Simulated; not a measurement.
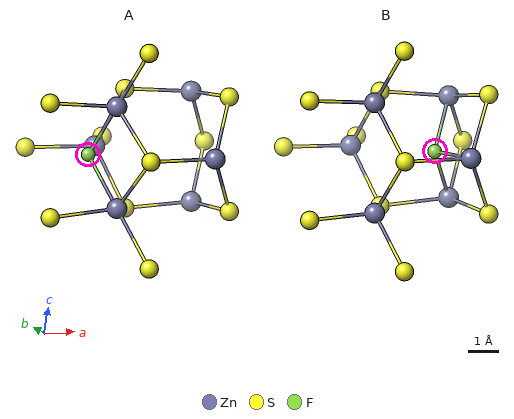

The two relaxed end points of a path for a defect cell of composition Zn$_{6}$S$_{6}$F (cell charge −1) (13 atoms in the cell). The picture is a ball-and-stick view of the atoms within 4.6 Å of the middle of the path, seen slightly off an axis. The moving atom is ringed, with any periodic copies. Bonds to atoms that aren't drawn are left out.

The calculation used DFT PBE, scalar-relativistic, plane waves, PAW.

The input:
```yaml
crystal:
  lattice:
    - [0.0, 0.0, -6.3046430491]
    - [-1.0e-10, -6.6581192404, 0.0]
    - [-5.7661004035, 3.3290596202, 0.0]
  atoms:
    - { symbol: Zn, position: [0.9999315269, 0.3291619558, 0.3291645635] }
    - { symbol: Zn, position: [0.9999317539, -3.1099e-06, 0.6708341499] }
    - { symbol: Zn, position: [0.9999323109, 0.6708275424, -3.614e-07] }
    - { symbol: Zn, position: [0.4995351256, 0.3038386048, 1.0783e-06] }
    - { symbol: Zn, position: [0.4995303242, 4.6057e-06, 0.3038347482] }
    - { symbol: Zn, position: [0.4995298338, 0.6961709635, 0.6961665144] }
    - { symbol: S, position: [0.6331818398, 0.356447602, 0.3564461196] }
    - { symbol: S, position: [0.6331817979, 2.5683e-06, 0.6435549387] }
    - { symbol: S, position: [0.6331797357, 0.6435564474, 3.164e-07] }
    - { symbol: S, position: [0.1215500743, 0.3418483366, -3.164e-07] }
    - { symbol: S, position: [0.1215500327, -2.5683e-06, 0.3418516237] }
    - { symbol: S, position: [0.121550087, 0.658145289, 0.6581476005] }
    - { symbol: F, position: [0.3798225447, 1.12079e-05, 1.2447e-06] }
total_charge: -1
basis:
  ecutwfc: 420
  xc_grid: 2
kpoints:
  mp_grid: { grid: [2, 2, 2], shift: [0.0, 0.0, 0.0] }
hamiltonian:
  xc: pbe
scf:
  occupations: { method: gaussian, width: 0.02 }
output:
  forces: true
neb:
  images: 5
  f_tol: 0.05
  max_iterations: 70
  order_check: false
  final_atoms:
    - { symbol: Zn, position: [0.9995351256, 0.3038375265, 0.3038386048] }
    - { symbol: Zn, position: [0.9995298338, 4.4491e-06, 0.6961709635] }
    - { symbol: Zn, position: [0.9995303242, 0.6961698575, 4.6057e-06] }
    - { symbol: Zn, position: [0.4999317539, 0.3291627402, -3.1099e-06] }
    - { symbol: Zn, position: [0.4999315269, -2.6077e-06, 0.3291619558] }
    - { symbol: Zn, position: [0.4999323109, 0.6708279038, 0.6708275424] }
    - { symbol: S, position: [0.6215500743, 0.341848653, 0.3418483366] }
    - { symbol: S, position: [0.621550087, -2.3116e-06, 0.658145289] }
    - { symbol: S, position: [0.6215500327, 0.658145808, -2.5683e-06] }
    - { symbol: S, position: [0.1331817979, 0.3564476296, 2.5683e-06] }
    - { symbol: S, position: [0.1331818398, 1.4825e-06, 0.356447602] }
    - { symbol: S, position: [0.1331797357, 0.643556131, 0.6435564474] }
    - { symbol: F, position: [0.8798225447, 9.9632e-06, 1.12079e-05] }
```

Run as
```bash
dft run input.yaml --threads 4 --pin off --max-ram 10240MiB --backend cpu --events-out ev --progress --plain --runs-dir out
```

Question: What barrier does the band find between them, and by what path?

Answer: The two ends have the same energy, and the highest point, image 3, lies 0.90 eV above the start. The F atom travels furthest, 3.15 Å from end to end, along +a, on a straight line. At the highest image its nearest neighbour (Zn) is 2.15 Å away, against 2.16 Å at the start, and the surrounding atoms stand up to 0.23 Å off the mean of their end positions. The band converged in 4 iterations. The largest component of the band force went from 2.3 to 0.04 eV/Å. The climbing image converged on the top of the path. Its curvatures weren't checked.

Energies of the converged images:

```csv
image,path (Å),E (eV)
0,0.00,0.000
1,0.57,0.293
2,1.13,0.748
3,1.70,0.895
4,2.27,0.761
5,2.84,0.303
6,3.41,0.000
```

The geometry at the top of the path:

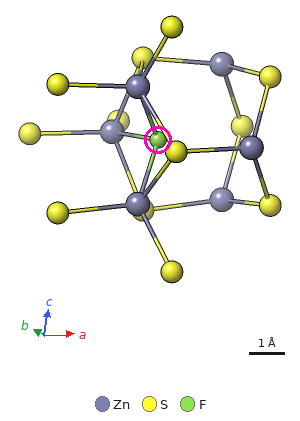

Limits of the set-up: the periodic images lie only 6.3 Å apart, so the values are limited by the cell's size; the cell is charged, on a uniform background, and energies carry no finite-size correction.

The run took 55 s on 4 threads of Arm Neoverse V2, on a shared host, peak memory 1.1 GiB.
